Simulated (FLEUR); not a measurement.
## A series of single points on CdI₂

System: CdI₂ (P-3m1, 3 atoms in the cell).
Method: Kohn-Sham DFT of a periodic cell, PBEsol, all-electron, no spin polarisation (FLEUR MaX-R8.1 (later development tree)).

The 7 runs differ only in the geometry, by an even scaling of the cell at fixed fractional positions. The structure derives from an entry of the Crystallography Open Database.

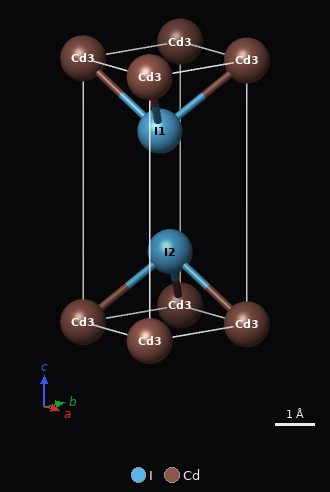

Figure 1. The structure of run 4 (ball-and-stick view of the cell of the calculation, seen slightly off an axis; atoms are numbered from 1 in the order of the input). An atom can appear more than once, as a periodic image.

### Input of run 4
```
<?xml version="1.0" encoding="UTF-8" standalone="no"?>
<fleurInput fleurInputVersion="0.39">
   <comment>
      CdI2                                                                                                
   </comment>
   <calculationSetup>
      <cutoffs Kmax="4.1" Gmax="12.7" GmaxXC="12.7" numbands="0"/>
      <scfLoop itmax="60" minDistance="0.00001" maxIterBroyd="15" imix="Anderson" alpha="0.05" precondParam="0.0" spinf="2.0" sdNocoIR="T"/>
      <coreElectrons ctail="T" frcor="F" kcrel="0" coretail_lmax="0"/>
      <xcFunctional name="PBEs" relativisticCorrections="F"/>
      <magnetism jspins="1"/>
      <soc l_soc="F" theta="0.0" phi="0.0" spav="F"/>
      <expertModes spex="0" secvar="F"/>
      <geometryOptimization l_f="F" forcealpha="1.0" forcemix="BFGS" epsdisp="0.00001" epsforce="0.00001"/>
      <ldaU l_linMix="F" mixParam="0.05" spinf="1.0"/>
   </calculationSetup>
   <cell>
      <bzIntegration valenceElectrons="66.0" mode="hist" fermiSmearingEnergy="0.00183747">
         <kPointListSelection listName="default-1"/>
         <!-- k-points included here -->
         <xi:include xmlns:xi="http://www.w3.org/2001/XInclude" href="kpts.xml"> </xi:include>
      </bzIntegration>
      <!-- symmetry operations included here -->
      <xi:include xmlns:xi="http://www.w3.org/2001/XInclude" href="sym.xml"> </xi:include>
      <bulkLattice scale="1.0">
         <bravaisMatrix>
            <row-1>    8.0199976728023987     0.0000000000000000     0.0000000000000000</row-1>
            <row-2>   -4.0099988364011994     6.9455217230123578     0.0000000000000000</row-2>
            <row-3>    0.0000000000000000     0.0000000000000000    12.9616314886313990</row-3>
         </bravaisMatrix>
      </bulkLattice>
   </cell>
   <atomSpecies>
      <species name="Iodine (I)" element="I" atomicNumber="53">
         <mtSphere radius="2.4" gridPoints="819" logIncrement="0.016"/>
         <atomicCutoffs lmax="10" lnonsphr="10"/>
         <electronConfig flipSpins="F">
            <coreConfig>(1s1/2) (2s1/2) (2p1/2) (2p3/2) (3s1/2) (3p1/2) (3p3/2) (4s1/2) (3d3/2) (3d5/2)</coreConfig>
            <valenceConfig>(4p1/2) (4p3/2) (5s1/2) (4d3/2) (4d5/2) (5p1/2) (5p3/2)</valenceConfig>
            <stateOccupation state="(5p1/2)" spinUp="0.833333" spinDown="0.833333"/>
            <stateOccupation state="(5p3/2)" spinUp="1.666667" spinDown="1.666667"/>
         </electronConfig>
         <energyParameters s="5" p="5" d="5" f="4"/>
         <lo type="SCLO" l="1" n="4" eDeriv="0"/>
         <lo type="SCLO" l="1" n="4" eDeriv="1"/>
         <lo type="SCLO" l="2" n="4" eDeriv="0"/>
         <lo type="SCLO" l="2" n="4" eDeriv="1"/>
         <lo type="SCLO" l="0" n="5" eDeriv="2"/>
         <lo type="SCLO" l="3" n="4" eDeriv="2"/>
      </species>
      <species name="Cadmium (Cd)" element="Cd" atomicNumber="48">
         <mtSphere radius="2.66" gridPoints="879" logIncrement="0.015"/>
         <atomicCutoffs lmax="10" lnonsphr="10"/>
         <electronConfig flipSpins="F">
            <coreConfig>(1s1/2) (2s1/2) (2p1/2) (2p3/2) (3s1/2) (3p1/2) (3p3/2) (3d3/2) (3d5/2)</coreConfig>
            <valenceConfig>(4s1/2) (4p1/2) (4p3/2) (5s1/2) (4d3/2) (4d5/2)</valenceConfig>
         </electronConfig>
         <energyParameters s="5" p="5" d="4" f="4"/>
         <lo type="SCLO" l="0" n="4" eDeriv="0"/>
         <lo type="SCLO" l="1" n="4" eDeriv="0"/>
         <lo type="SCLO" l="1" n="4" eDeriv="1"/>
         <lo type="SCLO" l="2" n="4" eDeriv="2"/>
         <lo type="SCLO" l="3" n="4" eDeriv="2"/>
      </species>
   </atomSpecies>
   <atomGroups>
      <atomGroup species="Iodine (I)">
         <relPos label="                   1">-1.000/3.000 1.000/3.000 -.2492000000</relPos>
         <relPos label="                   2">1.000/3.000 -1.000/3.000 .2492000000</relPos>
         <force calculate="T" relaxXYZ="TTT"/>
      </atomGroup>
      <atomGroup species="Cadmium (Cd)">
         <relPos label="                   3">.0000000000 .0000000000 .0000000000</relPos>
         <force calculate="T" relaxXYZ="TTT"/>
      </atomGroup>
   </atomGroups>
   <output dos="F" band="F" slice="F">
      <checks vchk="F" cdinf="F"/>
      <bandDOS minEnergy="-.5*Htr" maxEnergy="0.5*Htr" sigma="0.015" storeEVData="T"/>
      <vacuumDOS vacdos="F" integ="F" star="F" nstars="0" locx1="0.0" locy1="0.0" locx2="0.0" locy2="0.0" nstm="0" tworkf="0.0"/>
      <unfoldingBand unfoldBand="F" supercellX="1" supercellY="1" supercellZ="1"/>
      <plotting iplot="0" polar="F">
         <plot TwoD="T" vec1="  1.0  0.0  0.0" vec2="  0.0  1.0  0.0" vec3="  0.0  0.0  1.0" zero="  0.0  0.0  0.0" file="plot"/>
      </plotting>
      <chargeDensitySlicing numkpt="0" minEigenval="0.0" maxEigenval="0.0" nnne="0" pallst="F"/>
      <specialOutput eonly="F"/>
      <moessbauerParams electricFieldGradient="T" isomerShift="T" coreHyperfine="T" valenceHyperfine="T"/>
      <magneticCircularDichroism mcd="F" energyLo="-10.0" energyUp="0.0"/>
   </output>
  <!-- We include the file relax.xml here to enable relaxations (see documentation) -->
  <xi:include xmlns:xi="http://www.w3.org/2001/XInclude" href="relax.xml"> <xi:fallback/> </xi:include>
</fleurInput>
```

Command:
```bash
inpgen -f crystal.txt -profile fastHighL; mpirun -n 4 fleur_MPI -pe_per_kpt 1
```

Run 5 has the same physical settings and fractional positions; its lattice vectors (Å) are:
```
   4.272107    0.000000    0.000000
  -2.136053    3.699753    0.000000
   0.000000    0.000000    6.904425
```

### Results, with one run withheld

```tsv
run	volume per atom (Å³)	free energy per atom, from the lowest run given (meV)	gap on the mesh (eV)
1	33.523	9.95	2.38
2	34.237	3.09	2.37
3	34.950	0.00	2.36
4	35.663	0.23	2.34
5	36.377	?	?
6	37.090	9.14	2.25
7	37.803	17.22	2.19
```

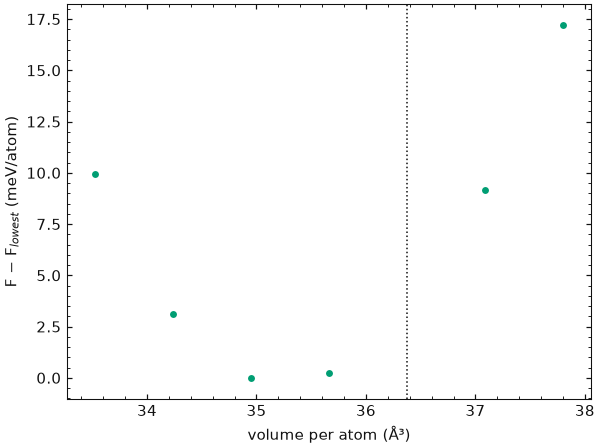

Figure 2. Free energy per atom of the runs given; the dotted line marks run 5.

Estimate the energy of run 5 from the others.

A cubic polynomial in V^(−2/3) (the Birch–Murnaghan form), fitted to the 6 runs given, misses them by at most 0.01 meV per atom. With x = V^(−2/3) − 0.09259 Å⁻², it reads F = −0.11021 − 840.65 x + 9.9325e+05 x² + 5.3071e+06 x³ (meV per atom). At run 5 it gives 3.39 meV per atom, and the run itself gives 3.38. The fit has its minimum at 35.253 Å³ per atom, where V d²F/dV² gives 34.9 GPa. Cell shape and fractional positions are held, so this is the stiffness under even scaling; the relaxed bulk modulus wasn't computed and can be far lower in a crystal of layers, chains or molecules like this one. The gap on the mesh goes, without turning, from 2.38 eV in run 1 to 2.19 eV in run 7; run 5 has 2.31 eV. These are gaps of this functional on this mesh, which can miss the band edges; they aren't the measured gap.

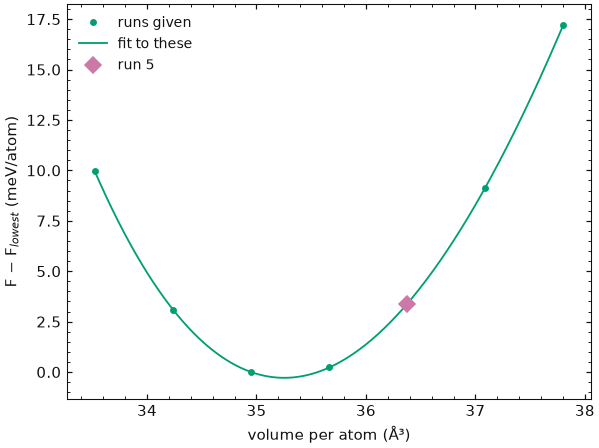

Figure 3. The fit and the withheld run.

### Output (run 5)
```
Welcome to FLEUR        (www.flapw.de)
      MaX-Release 8.1          (www.max-centre.eu)

 ========== k-point set info ==========
 Selected k-point list: default-1
 k-point list type: mesh
 7 x 7 x 4
 Number of k points: 28

 ------------Calculation Setup---------------------------
 Number of MPI-tasks      :            4
 Number of PE/node        :            4
 Number of OMP-threads    :            1
 Using exactly            1  PE per kpt
 Using exactly            1  PE per kpt
 Using exactly            1  PE per kpt
 k-points in parallel     :            4
 pe's per k-point         :            1
 No of k-point loops      :            7
 Using exactly            1  PE per kpt
 Eigenvalue solver        :       lapack
 Number of basis functions:         1000
 Approximate size of matrices (H+S) per k-point:         0.015 GB
 --------------------------------------------------------

 Iteration:     1   Distance:       5.17051874 me/bohr^3

 Iteration:     2   Distance:       4.81474527 me/bohr^3

 Iteration:     3   Distance:       2.93033872 me/bohr^3

 Iteration:     4   Distance:       0.93030958 me/bohr^3

 Iteration:     5   Distance:       0.75166212 me/bohr^3

 Iteration:     6   Distance:       0.28237257 me/bohr^3

 Iteration:     7   Distance:       0.06502442 me/bohr^3

 Iteration:     8   Distance:       0.05802613 me/bohr^3

 Iteration:     9   Distance:       0.01664628 me/bohr^3

 Iteration:    10   Distance:       0.00355179 me/bohr^3

 Iteration:    11   Distance:       0.00210367 me/bohr^3

 Iteration:    12   Distance:       0.00045499 me/bohr^3

 Iteration:    13   Distance:       0.00025573 me/bohr^3

 Iteration:    14   Distance:       0.00005121 me/bohr^3

 Iteration:    15   Distance:       0.00000646 me/bohr^3

 ********************************************************************
 Run finished successfully
 Stop message:
   all done
 ********************************************************************
```

Wall times with 3 atoms in the input: PBEsol single point, 42 s; PBEsol equation of state (6 runs), 37 to 47 s each. They ran on 4 MPI ranks of Arm Neoverse V2. Each time covers all that its run computed. The hosts were shared with other jobs.
